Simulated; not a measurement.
## Run report: CaSe, single-point calculation

System: CaSe (Fm-3m, 2 atoms in the cell).
Method: independent-particle optics of PBE with spin-orbit coupling bands, plane waves, PAW.

The structure derives from an entry of the Crystallography Open Database. The geometry comes from this level: r2SCAN. Figures and captions count atoms from 1; the log counts them from 0 in places.

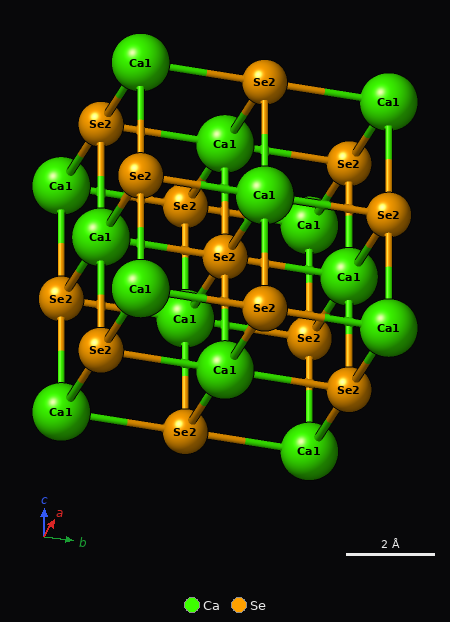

**Figure 1.** The input geometry (ball-and-stick view of the cell 4 times as large as that of the calculation, set on its symmetry axes, seen at an oblique angle; atoms are numbered from 1 in the order of the input). Near neighbours in the crystal (not all of them lie inside the picture): Ca has 6 Se at 2.97 Å; Se has 6 Ca at 2.97 Å.

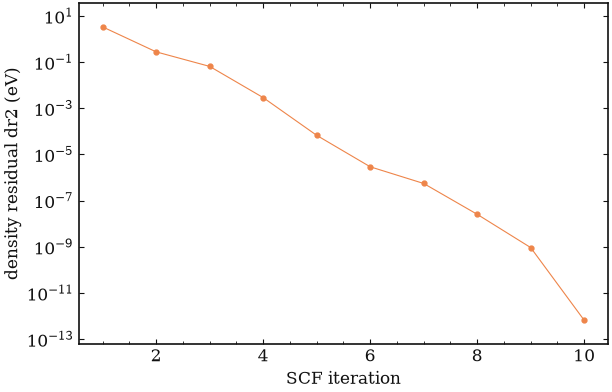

**Figure 2.** Convergence of the self-consistent field: density residual dr2 against the SCF iteration. The residual falls at every step.

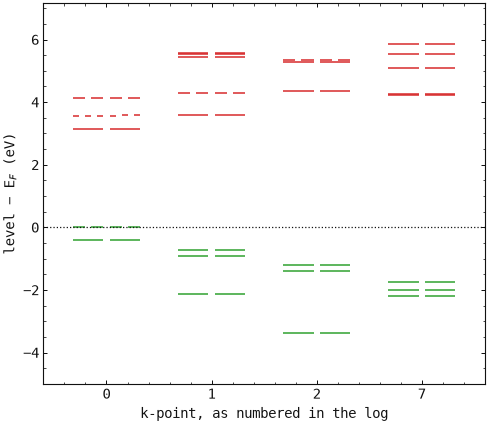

**Figure 3.** Kohn–Sham levels near the Fermi level (dotted) at the few k-points that the log prints; levels within 0.02 eV of each other stand side by side. Among these points the highest filled and lowest empty levels are 3.16 eV apart; the gap on the full mesh, 1.91 eV, has an edge at a point that isn't printed.

The input and output of the run follow.

The input:
```yaml
crystal:
  lattice:
    - [0.0, 2.9675306017, 2.9675306017]
    - [2.9675306017, 0.0, 2.9675306017]
    - [2.9675306017, 2.9675306017, 0.0]
  atoms:
    - { symbol: Ca, position: [0.0, 0.0, 0.0] }
    - { symbol: Se, position: [0.5, 0.5, 0.5] }
kpoints:
  mp_grid: { grid: [4, 4, 4] }
hamiltonian:
  xc: pbe
scf:
  occupations: { method: fixed }
  n_extra_bands: 24
magnetization:
  noncollinear: true
  spin_orbit: true
output:
  optics: { e_range: [0, 14], de: 0.05, sigma: 0.1, bands: scf }
```

Launched with:
```bash
dft run input.yaml --threads 4 --pin off --max-ram 3686MiB --backend cpu --events-out ev --progress --plain --runs-dir out
```

Output:
```
scf.n_extra_bands = 24 over 26 filled bands (N_el = 26.0): the run solves 50 bands
Engine: dft, aarch64-unknown-linux-gnu
Pseudopotentials: kind: paw_fr
Pseudopotential: Ca, paw_fr, valence charge 10, recommended cutoff 420 eV (normal), Ca.paw#standard-fr
Pseudopotential: Se, paw_fr, valence charge 16, recommended cutoff 420 eV (normal), Se.paw#standard-fr
Functional definition: PBE
  parameter kappa = 0.804
  parameter beta = 0.06672455060314922
  exchange = pbe_x(kappa = kappa, mu = beta*pi^2/3)
  correlation = pbe_c(beta = beta)
non-collinear run that drives no moment, with spin-orbit: no starting moment large enough to seed its density (crystal.atoms[].spin), no starting occupations that ask for one, no magnetisation constraint and no magnetic field, so the semilocal B_xc is pinned to zero
Crystal: 2 atoms, lattice volume = 52.266 Å³
Basis set: ecut = 420 eV, 965 PW (Γ)
Bands: 50, of which v1, the nominal top of the filled ones, is band 26 counted from 1 (25 counted from 0)
Symmetry: 48 space group operations + 48 with time reversal
Magnetic group: BNS 225.117 (UNI 1619), of the structure as read, at distance tolerance 3.7e-5 Å
k-points: 8 of 64
Projection manifold: j_resolved (fully-relativistic pseudo-atomic orbitals)
Non-local potential: Ca, projectors of the file, l = 0: 3, l = 1: 4, l = 2: 4
Non-local potential: Se, projectors of the file, l = 0: 2, l = 1: 4, l = 2: 6, l = 3: 2
PAW form: soft (Blöchl's): semilocal exchange-correlation on the pseudo side does not see the compensation charge
PAW one-centre angular grid: Ca, 110 points (default); XC on 64 Gauss nodes
PAW one-centre angular grid: Se, 590 points (default); XC on 96 Gauss nodes
Initial density: superposition of atomic densities (chi_scale 0.1, normalization cell, long waves kept (reshape's long-wave potential 0.00 eV rms))
Initial wavefunctions: pseudopotential atomic-orbital guess
Functional: x = pbe(κ = 0.804, μ = 0.2195149727645171), c = pbe(β = 0.06672455060314922)
SCF iter   1: F=—  HF=-7291.346096 eV  |F-HF|=—  |Δ(HF+E_count)|=         —  Δρ=6.22e-2  dr2=3.35e0  dr2_m=0.00e0 (ungated)  ethr=3.10e-3  |M|=0.00e0 ∫|m|=0.00e0 μB  |m|>n=0.0e0 m-floor=0.0e0 τ_xc=0.0e0  β_m=0.30  ⟨swp⟩=6.5  Hψ=1071  notcnv=0  defer=152
preconditioner: auto → none  [insulator: Δε(μ)=0.355 eV  Ē_g=12.705 eV  n_scr=14 (ndim 8)  ℏωp=14.5 eV  f_vac=0.000  ε∞_Penn≈2.3]
SCF iter   2: F=—  HF=-7290.268336 eV  |F-HF|=—  |Δ(HF+E_count)|=    1.08e0  Δρ=2.35e-2  dr2=2.78e-1  dr2_m=0.00e0 (ungated)  ethr=3.10e-3  |M|=0.00e0 ∫|m|=0.00e0 μB  |m|>n=0.0e0 m-floor=0.0e0 τ_xc=0.0e0  β_m=0.34  ⟨swp⟩=4.0  Hψ=368  notcnv=0  defer=146
SCF iter   3: F=—  HF=-7290.192141 eV  |F-HF|=—  |Δ(HF+E_count)|=   7.62e-2  Δρ=1.30e-2  dr2=6.52e-2  dr2_m=0.00e0 (ungated)  ethr=1.07e-3  |M|=0.00e0 ∫|m|=0.00e0 μB  |m|>n=0.0e0 m-floor=0.0e0 τ_xc=0.0e0  β_m=0.56  ⟨swp⟩=4.5  Hψ=254  notcnv=0  defer=152
SCF iter   4: F=—  HF=-7290.186783 eV  |F-HF|=—  |Δ(HF+E_count)|=   5.36e-3  Δρ=2.14e-3  dr2=2.90e-3  dr2_m=0.00e0 (ungated)  ethr=2.51e-4  |M|=0.00e0 ∫|m|=0.00e0 μB  |m|>n=0.0e0 m-floor=0.0e0 τ_xc=0.0e0  β_m=0.60  ⟨swp⟩=3.2  Hψ=253  notcnv=0  defer=160
SCF iter   5: F=—  HF=-7290.186531 eV  |F-HF|=—  |Δ(HF+E_count)|=   2.52e-4  Δρ=3.04e-4  dr2=6.73e-5  dr2_m=0.00e0 (ungated)  ethr=1.11e-5  |M|=0.00e0 ∫|m|=0.00e0 μB  |m|>n=0.0e0 m-floor=0.0e0 τ_xc=0.0e0  β_m=0.70  ⟨swp⟩=4.8  Hψ=289  notcnv=0  defer=156
SCF iter   6: F=—  HF=-7290.186533 eV  |F-HF|=—  |Δ(HF+E_count)|=   1.22e-6  Δρ=9.76e-5  dr2=2.92e-6  dr2_m=0.00e0 (ungated)  ethr=2.59e-7  |M|=0.00e0 ∫|m|=0.00e0 μB  |m|>n=0.0e0 m-floor=0.0e0 τ_xc=0.0e0  β_m=0.74  ⟨swp⟩=2.8  Hψ=256  notcnv=0  defer=156
SCF iter   7: F=—  HF=-7290.186533 eV  |F-HF|=—  |Δ(HF+E_count)|=   3.98e-8  Δρ=2.49e-5  dr2=5.52e-7  dr2_m=0.00e0 (ungated)  ethr=1.12e-8  |M|=0.00e0 ∫|m|=0.00e0 μB  |m|>n=0.0e0 m-floor=0.0e0 τ_xc=0.0e0  β_m=0.75  ⟨swp⟩=2.4  Hψ=266  notcnv=0  defer=146
SCF iter   8: F=—  HF=-7290.186532 eV  |F-HF|=—  |Δ(HF+E_count)|=   2.12e-7  Δρ=5.21e-6  dr2=2.55e-8  dr2_m=0.00e0 (ungated)  ethr=2.12e-9  |M|=0.00e0 ∫|m|=0.00e0 μB  |m|>n=0.0e0 m-floor=0.0e0 τ_xc=0.0e0  β_m=0.88  ⟨swp⟩=2.0  Hψ=187  notcnv=0  defer=144
SCF iter   9: F=—  HF=-7290.186532 eV  |F-HF|=—  |Δ(HF+E_count)|=   9.41e-9  Δρ=9.85e-7  dr2=9.21e-10  dr2_m=0.00e0 (ungated)  ethr=9.81e-11  |M|=0.00e0 ∫|m|=0.00e0 μB  |m|>n=0.0e0 m-floor=0.0e0 τ_xc=0.0e0  β_m=0.90  ⟨swp⟩=2.1  Hψ=166  notcnv=0  defer=144
SCF iter  10: F=-7290.186532 eV  HF=-7290.186532 eV  |F-HF|=9.09e-13  |Δ(HF+E_count)|=  4.36e-10  Δρ=4.90e-8  dr2=6.54e-13  dr2_m=0.00e0 (ungated)  ethr=1.00e-12  |M|=0.00e0 ∫|m|=0.00e0 μB  |m|>n=0.0e0 m-floor=0.0e0 τ_xc=0.0e0  ⟨swp⟩=12.2  Hψ=1460  notcnv=0
SCF 1 converged in 10 iterations: F = -7290.186532 eV  dr2 = 6.54e-13
  greatest PAW one-centre occupation: 0.999 electrons in one spin orbital (limit 2), on the Se atom at site 1 (counted from 0), in its partial waves of l = 2
Optics k sum: 0 of 8 k-points
Optics k sum: 1 of 8 k-points
Optics k sum: 2 of 8 k-points
Optics k sum: 3 of 8 k-points
Optics k sum: 4 of 8 k-points
Optics k sum: 5 of 8 k-points
Optics k sum: 6 of 8 k-points
Optics k sum: 7 of 8 k-points
Optics k sum: 8 of 8 k-points
Optics k sum: 0 of 8 k-points
Optics k sum: 1 of 8 k-points
Optics k sum: 2 of 8 k-points
Optics k sum: 3 of 8 k-points
Optics k sum: 4 of 8 k-points
Optics k sum: 5 of 8 k-points
Optics k sum: 6 of 8 k-points
Optics k sum: 7 of 8 k-points
Optics k sum: 8 of 8 k-points
SCF converged after 10 iterations
Magnetization: |M| = 0.0000 μB,  M = (+0.0000, +0.0000, +0.0000) μB
Absolute magnetization: 0.0000 μB (∫|m|)
  site 0: m = (+0.0000, +0.0000, +0.0000) μB, |m| = 0.0000 μB  (R = 1.22 Å)
  site 1: m = (+0.0000, +0.0000, +0.0000) μB, |m| = 0.0000 μB  (R = 1.22 Å)
Free energy (F): -7290.186532 eV
Harris-Foulkes:  -7290.186532 eV  (|F-HF|=9.09e-13)
Internal energy: -7290.186532 eV  (E = F + TS)
E sigma→0 (E₀):  -7290.186532 eV
Fermi energy:    7.106724 eV
--- Per-component energies (eV) ---
  E_band       = -513.465485
  E_kinetic    = 398.549632
  E_local      = -3217.260656  (includes V_loc(G=0)·N_el)
  E_nonlocal   = -532.985373
  E_hartree    = 1477.259848
  E_xc         = -243.189744
  E_vxc        = -271.685631  (∫ρ·V_xc dr)
  E_paw        = -2769.499016  (= ΣΔE_a)
  E_vpaw       = 155.397433  (= ΣTr[D̂ρ^β])
  E_aug_tail   = -0.000596  (compensation charges beyond the density's cutoff)
  E_ewald      = -2403.060627
  E_smearing   = -0.000000  (= −TS)
  E_closure    = -0.000000  (closes the sum)
  Σ components = -7290.186532   (vs F -7290.186532, Δ=0.00e0)
--- Band table (eV; the first three rows and the last of 8) ---
  k-point 0: bands = ["-39.3828", "-39.3828", "-39.3828", "-39.3828", "-38.4904", "-38.4904", "-38.4904", "-38.4904", "-38.4873", "-38.4873", "-32.8346", "-32.8346", "-14.0793", "-14.0793", "-13.7006", "-13.7006", "-13.7006", "-13.7006", "-4.7840", "-4.7840", "6.6981", "6.6981", "7.1067", "7.1067", "7.1067", "7.1067", "10.2628", "10.2628", "10.6730", "10.6730", "10.6730", "10.6730", "10.6828", "10.6828", "11.2317", "11.2317", "11.2317", "11.2317", "16.6592", "16.6592", "19.2182", "19.2182", "19.2182", "19.2182", "19.2400", "19.2400", "21.3177", "21.3177", "21.4286", "21.4286"]
  k-point 1: bands = ["-39.3828", "-39.3828", "-39.3827", "-39.3827", "-38.4905", "-38.4905", "-38.4904", "-38.4904", "-38.4872", "-38.4872", "-32.8315", "-32.8315", "-14.1004", "-14.1004", "-13.7378", "-13.7378", "-13.7043", "-13.7043", "-4.4655", "-4.4655", "4.9756", "4.9756", "6.1865", "6.1865", "6.3969", "6.3969", "10.6863", "10.6863", "11.3922", "11.3922", "11.3922", "11.3922", "12.5559", "12.5559", "12.6295", "12.6295", "12.6772", "12.6772", "16.3232", "16.3232", "17.3897", "17.3897", "17.4128", "17.4128", "19.3091", "19.3091", "20.1678", "20.1678", "20.1805", "20.1805"]
  k-point 2: bands = ["-39.3827", "-39.3827", "-39.3827", "-39.3827", "-38.4905", "-38.4905", "-38.4904", "-38.4904", "-38.4872", "-38.4872", "-32.8283", "-32.8283", "-14.1243", "-14.1243", "-13.7708", "-13.7708", "-13.7079", "-13.7079", "-4.1087", "-4.1087", "3.7223", "3.7223", "5.7011", "5.7011", "5.8983", "5.8983", "11.4720", "11.4720", "12.4027", "12.4027", "12.4414", "12.4414", "12.4469", "12.4469", "14.3709", "14.3709", "14.4537", "14.4537", "15.0118", "15.0118", "15.0312", "15.0312", "17.5719", "17.5719", "20.2596", "20.2596", "20.2860", "20.2860", "20.7648", "20.7648"]
  k-point 7: bands = ["-39.3827", "-39.3827", "-39.3827", "-39.3827", "-38.4905", "-38.4905", "-38.4904", "-38.4904", "-38.4871", "-38.4871", "-32.8260", "-32.8260", "-14.1261", "-14.1261", "-13.7569", "-13.7569", "-13.7447", "-13.7447", "-4.1316", "-4.1316", "4.8971", "4.8971", "5.0894", "5.0894", "5.3572", "5.3572", "11.3353", "11.3353", "11.3801", "11.3801", "12.1834", "12.1834", "12.6569", "12.6569", "12.9700", "12.9700", "15.5086", "15.5086", "15.9155", "15.9155", "16.4210", "16.4210", "16.4819", "16.4819", "20.7723", "20.7723", "20.8471", "20.8471", "21.4014", "21.4014"]
```

File optics_head.txt:
```
# E[eV]	eps2_xx	eps2_yy	eps2_zz	eps2_xy	eps2_xz	eps2_yz	eps1_xx	eps1_yy	eps1_zz	eps1_xy	eps1_xz	eps1_yz	loss_summed_bands_xx	loss_summed_bands_yy	loss_summed_bands_zz
# format = dft-optics/6
# eps_inf(xx yy zz) = 6.081395 6.081395 6.081395
# eps_inf_bands = summed_by_request
# eps_inf_summed_bands(xx yy zz) = 6.081395 6.081395 6.081395
# k_sum = mesh_cells
# eps2_relative_error = 0.0068
# eps_inf_relative_error = 0.0037
# f_sum_n_eff(xx yy zz) = 12.434754 12.434754 12.434754 of n_electrons = 26.000000
# f_sum_n_eff_momentum_only(xx yy zz) = 11.712653 11.712653 11.712653
# loss_f_sum_n_eff(xx yy zz) = 12.435658 12.435658 12.435658
# perfect_screening_sum(xx yy zz) = 0.835564 0.835564 0.835564
# perfect_screening_sum_on_rows(xx yy zz) = 0.835564 0.835564 0.835564
# the maxima of the summed bands' own loss function (the loss_summed_bands columns) are measured between the rows too: peak_sampling_summed_bands says what part of their heights the rows count for, and missed_extrema_summed_bands lists those of which they count for under four fifths, the half width
# peak_sampling_summed_bands_xx(least_part_sampled least_sampled_at_ev n_extrema n_missed) = 9.972245e-1 8.019775508040262 10 0
# peak_sampling_summed_bands_yy(least_part_sampled least_sampled_at_ev n_extrema n_missed) = 9.972245e-1 8.01977550804026 10 0
# peak_sampling_summed_bands_zz(least_part_sampled least_sampled_at_ev n_extrema n_missed) = 9.972245e-1 8.019775508040262 10 0
# n_bands = 50
# the loss_summed_bands columns' heights are not shown to be converged in n_bands (the SCF's count)
# valid_up_to_ev = 13.290265
# loss_band_truncation_warned_of = loss_summed_bands_xx loss_summed_bands_yy loss_summed_bands_zz
# least_direct_gap_ev = 2.857751e0 at k(fractional) = 0.000000 -0.500000 -0.500000, k_point = 6, channel = 0, bands = 25 26 (counted from 0)
# evaluated_top_ev = 63.950000
# all_electron_strengths = true
```

Key numbers:

| quantity | value |
| --- | --- |
| outcome | converged |
| space group (tolerance 0.01 Å) | Fm-3m (225) |
| electrons treated | 26 |
| free energy | −7290.1865 eV |
| Fermi energy | 7.107 eV |
| gap on the k-point mesh | 1.91 eV |
| net moment of the cell | 0.00 μB |
| integrated absolute moment | 0.00 μB |
| hardware | 4 threads of Arm Neoverse N1, 16 GiB of memory available, shared host |
| wall time | 13 s (CPU time 44 s) |
| peak memory | 0.69 GiB |
